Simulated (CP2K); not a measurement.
## Single-point calculation, with input and output: CsH

- system: CsH (Fm-3m, 2 atoms in the cell)
- method: DFT, PBE, Gaussian and plane waves, basis SZV-MOLOPT-SR-GTH, GTH potentials (CP2K 2026.2)

The structure derives from an entry of the Crystallography Open Database. The geometry comes from this level: r2SCAN (a point of a series of volumes). It belongs to a series of runs on one base structure; here: volume +6%.

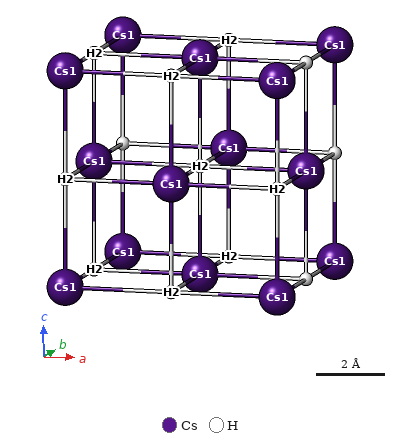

The input geometry (ball-and-stick view of the cell 4 times as large as that of the calculation, set on its symmetry axes, seen slightly off an axis; atoms are numbered from 1 in the order of the input). Near neighbours in the crystal (not all of them lie inside the picture): Cs has 6 H at 3.25 Å; H has 6 Cs at 3.25 Å.

Key numbers:

| quantity | value |
| --- | --- |
| outcome | converged |
| space group (tolerance 0.01 Å) | Fm-3m (225) |
| free energy | −561.0292 eV |
| pressure | 3.06 GPa |
| largest force (length of the vector) | under 0.001 eV/Å |
| hardware | 2 threads of Arm Neoverse V2, 24 GiB of memory available, shared host |
| wall time | 4.1 s (CPU time 7.3 s) |
| peak memory | 0.23 GiB |

The input:
```
&GLOBAL
 PROJECT run
 RUN_TYPE ENERGY_FORCE
 PRINT_LEVEL LOW
&END GLOBAL
&FORCE_EVAL
 METHOD QS
 STRESS_TENSOR ANALYTICAL
 &DFT
  BASIS_SET_FILE_NAME BASIS_MOLOPT
  POTENTIAL_FILE_NAME GTH_POTENTIALS
  &QS
   EXTRAPOLATION USE_GUESS
  &END QS
  &MGRID
   CUTOFF 350
   REL_CUTOFF 50
  &END MGRID
  &XC
   &XC_FUNCTIONAL PBE
   &END XC_FUNCTIONAL
  &END XC
  &KPOINTS
   SCHEME MONKHORST-PACK 5 5 5
   SYMMETRY F
   FULL_GRID F
  &END KPOINTS
  &SCF
   ADDED_MOS 8
   EPS_SCF 1e-6
   MAX_SCF 80
   &DIAGONALIZATION
   &END DIAGONALIZATION
   &MIXING
    METHOD BROYDEN_MIXING
    ALPHA 0.3
   &END MIXING
   &SMEAR
    METHOD FERMI_DIRAC
    ELECTRONIC_TEMPERATURE [K] 232
   &END SMEAR
   &PRINT
    &ITERATION_INFO
    &END ITERATION_INFO
   &END PRINT
  &END SCF
 &END DFT
 &SUBSYS
  &CELL
   A 4.59866949 0.00000000 0.00000000
   B 2.29933475 3.98256460 0.00000000
   C 2.29933475 1.32752153 3.75479792
  &END CELL
  &COORD
   SCALED
   Cs -0.00000000 0.00000000 0.00000000
   H 0.50000000 0.50000000 0.50000000
  &END COORD
  &KIND Cs
   BASIS_SET SZV-MOLOPT-SR-GTH
   POTENTIAL GTH-PBE
  &END KIND
  &KIND H
   BASIS_SET SZV-MOLOPT-SR-GTH
   POTENTIAL GTH-PBE
  &END KIND
 &END SUBSYS
 &PRINT
  &STRESS_TENSOR
  &END STRESS_TENSOR
  &FORCES
  &END FORCES
 &END PRINT
&END FORCE_EVAL
```

Launched with:
```bash
cp2k.psmp -i run.inp
```

What the program printed:
```
nv5rps

 CP2K| version string:                                       CP2K version 2026.2
 CP2K|            -lib tblite libvori libbqb
 CP2K| Input file name                                                   run.inp

 GLOBAL| Force Environment number                                              1
 GLOBAL| Cholesky decomposition library                                ScaLAPACK
 GLOBAL| Direct generalized diagonalization requested                          F
 GLOBAL| Matrix multiplication library                                 ScaLAPACK

 GENERATE| WARNING:: No connections detected for Hydrogen - Atom Nr:         2 !
 GENERATE|  Preliminary Number of Bonds generated:                             0
 GENERATE|  Achieved consistency in connectivity generation.

 *******************************************************************************
 *******************************************************************************
 **                                                                           **
 **     #####                         ##              ##                      **
 **    ##   ##            ##          ##              ##                      **
 **   ##     ##                       ##            ######                    **
 **   ##     ##  ##   ##  ##   #####  ##  ##   ####   ##    #####    #####    **
 **   ##     ##  ##   ##  ##  ##      ## ##   ##      ##   ##   ##  ##   ##   **
 **   ##  ## ##  ##   ##  ##  ##      ####     ###    ##   ######   ######    **
 **    ##  ###   ##   ##  ##  ##      ## ##      ##   ##   ##       ##        **
 **     #######   #####   ##   #####  ##  ##  ####    ##    #####   ##        **
 **           ##                                                    ##        **
 **                                                                           **
 **                                                ... make the atoms dance   **
 **                                                                           **
 **                      J. Chem. Phys. 152, 194103 (2020)                    **
 **                                                                           **
 *******************************************************************************

 *** available. The full set of unoccupied MOs will be used. Use           ***
 *** 'ADDED_MOS -1' to always use all available MOs and to get rid of this ***
 *** warning.                                                              ***

 TOTAL NUMBERS AND MAXIMUM NUMBERS

  Total number of            - Atomic kinds:                                   2
                             - Atoms:                                          2
                             - Shell sets:                                     2
                             - Shells:                                         4
                             - Primitive Cartesian functions:                 11
                             - Cartesian basis functions:                      6
                             - Spherical basis functions:                      6

  Maximum angular momentum of- Orbital basis functions:                        1
                             - Local part of the GTH pseudopotential:          2
                             - Non-local part of the GTH pseudopotential:      3

 SCF PARAMETERS         Density guess:                                    ATOMIC
                        --------------------------------------------------------
                        max_scf:                                              80
                        max_scf_history:                                       0
                        max_diis:                                              4
                        --------------------------------------------------------
                        eps_scf:                                        1.00E-06
                        eps_scf_history:                                0.00E+00
                        eps_diis:                                       1.00E-01
                        eps_eigval:                                     1.00E-05
                        --------------------------------------------------------
                        level_shift [a.u.]:                             0.000000
                        added MOs                                         1    0
                        --------------------------------------------------------
                        Mixing method:                            BROYDEN_MIXING
                                                charge density mixing in g-space
                        --------------------------------------------------------
                        Smear method:                                FERMI_DIRAC
                        Electronic temperature [K]:                        232.0
                        Electronic temperature [a.u.]:                  7.35E-04
                        Accuracy threshold:                             1.00E-10
                        --------------------------------------------------------
                        No outer SCF

 Extrapolation method: initial_guess

 Number of electrons:                                                         10
 Number of occupied orbitals:                                                  5
 Number of molecular orbitals:                                                 6

 Number of orbital functions:                                                  6
 Number of independent orbital functions:                                      6

 SCF WAVEFUNCTION OPTIMIZATION

  ------------------------------------------------------------------------------
     1 NoMix/Diag. 0.30E+00    0.2     0.29705391       -20.6703116826 -2.07E+01
     2 Broy./Diag. 0.30E+00    0.3     0.19934708       -20.5163201601  1.54E-01
     3 Broy./Diag. 0.30E+00    0.3     0.30431304       -20.5956397363 -7.93E-02
     4 Broy./Diag. 0.30E+00    0.3     0.06349792       -20.6148367673 -1.92E-02
     5 Broy./Diag. 0.30E+00    0.3     0.05270787       -20.6150948813 -2.58E-04
     6 Broy./Diag. 0.30E+00    0.3     0.00596888       -20.6182778779 -3.18E-03
     7 Broy./Diag. 0.30E+00    0.3     0.00156281       -20.6175210789  7.57E-04
     8 Broy./Diag. 0.30E+00    0.3     0.00015963       -20.6175262874 -5.21E-06
     9 Broy./Diag. 0.30E+00    0.3     0.00000259       -20.6174654545  6.08E-05
    10 Broy./Diag. 0.30E+00    0.3     0.00000089       -20.6174440995  2.14E-05

  *** SCF run converged in    10 steps ***

  Electronic density on regular grids:         -9.9999999990        0.0000000010
  Core density on regular grids:                9.9999999986       -0.0000000014
  Total charge density on r-space grids:       -0.0000000004
  Total charge density g-space grids:          -0.0000000004

  Overlap energy of the core charge distribution:               0.00000000000000
  Self energy of the core charge distribution:                -43.72469272495112
  Core Hamiltonian energy:                                      9.08226181647883
  Hartree energy:                                              17.62722201986535
  Exchange-correlation energy:                                 -3.60223521092050
  Electronic entropic energy:                                  -0.00000000000000
  Fermi energy:                                                 0.25150948541196

  Total energy:                                               -20.61744409952744
  Total energy (extrapolated to T->0):                        -20.61744409952744

 ENERGY| Total FORCE_EVAL ( QS ) energy [hartree]            -20.617442026230915

 FORCES| Atomic forces [hartree/bohr]
 FORCES|   Atom     x               y               z               |f|
 FORCES|      1  3.10731449E-15  5.83364648E-16 -4.46324427E-15   5.46957650E-15
 FORCES|      2 -2.33533376E-16 -8.59008531E-16  4.75200746E-17   8.91454795E-16
 FORCES| Sum     2.87378111E-15 -2.75643883E-16 -4.41572420E-15
 FORCES| Total atomic force                                       5.27571963E-15

 STRESS| Analytical stress tensor [bar]
 STRESS|                        x                   y                   z
 STRESS|      x        3.05754313373E+04   3.68341353950E-01   2.60456675654E-01
 STRESS|      y        3.68341353950E-01   3.05750059086E+04   1.50457300390E-01
 STRESS|      z        2.60456675654E-01   1.50457300390E-01   3.05748992661E+04
 STRESS| 1/3 Trace                                             3.05751121707E+04
 STRESS| Determinant                                           2.85827609329E+13

 STRESS| Eigenvectors and eigenvalues of the analytical stress tensor [bar]
 STRESS|                        1                   2                   3
 STRESS| Eigenvalues   3.05747929325E+04   3.05747932928E+04   3.05757502867E+04
 STRESS|      x          -0.162603094583     -0.553924942943      0.816533766122
 STRESS|      y          -0.366077700566      0.802350439475      0.471403107142
 STRESS|      z           0.916268165321      0.222263199519      0.333244233797
```
